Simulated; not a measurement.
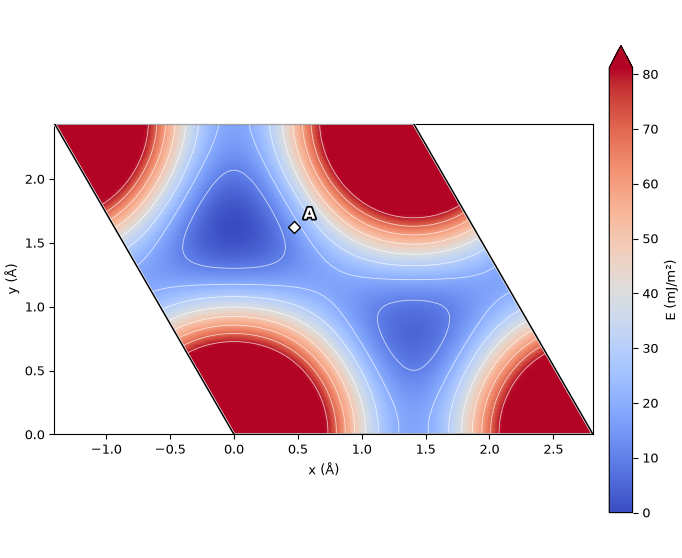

A bilayer of two NiO₂ sheets (1T type) (6 atoms in the cell). The upper layer of a bilayer is slid over the lower one; relaxed at each slide: nothing; the origin of the map has O4 above O3; the distance between the facing planes is held at 2.55 Å. Places are given modulo a cell vector. The map is drawn in real space over the plane of the slide. The scan uses a 6 × 6 grid; 10 points were computed and 26 follow by symmetry. All energies are given in mJ/m² relative to the lowest grid point. At a held distance the lowest stacking need not be the one that binds best once the distance relaxes. All numbers below come from an electronic-structure code, DFT PBE+D3(BJ), scalar-relativistic, plane waves, PAW. Settings: cutoff 420 eV, k-mesh 12×12×1, gaussian smearing 0.05 eV, no spin polarisation.

In the figure: a smooth colour map with a few white contour lines, the outline of one cell of the plane, one colour for all values above the top of the scale, the point A. Between grid points the surface is interpolated.

Question: Which way does the force act at A, and how strong is it?

Answer: A, at (3/6, 4/6) of the cell vectors, is not a stationary point. The computed force is 0.032 eV/Å in the plane, pointing down and left in the picture (components −0.028 and −0.015 eV/Å, for the cell of 6.84 Å², or 74 mJ/m² for each Å).

Cost: the run behind this (6 atoms in its input) took 4.1 min of wall time on one thread of Intel Xeon Platinum 8488C (Sapphire Rapids). The command was `dft run input.yaml --threads 1 --pin off --max-ram 3072MiB --backend cpu --events-out ev --progress --plain --runs-dir out`. The host was shared with other jobs. The program was a development build.
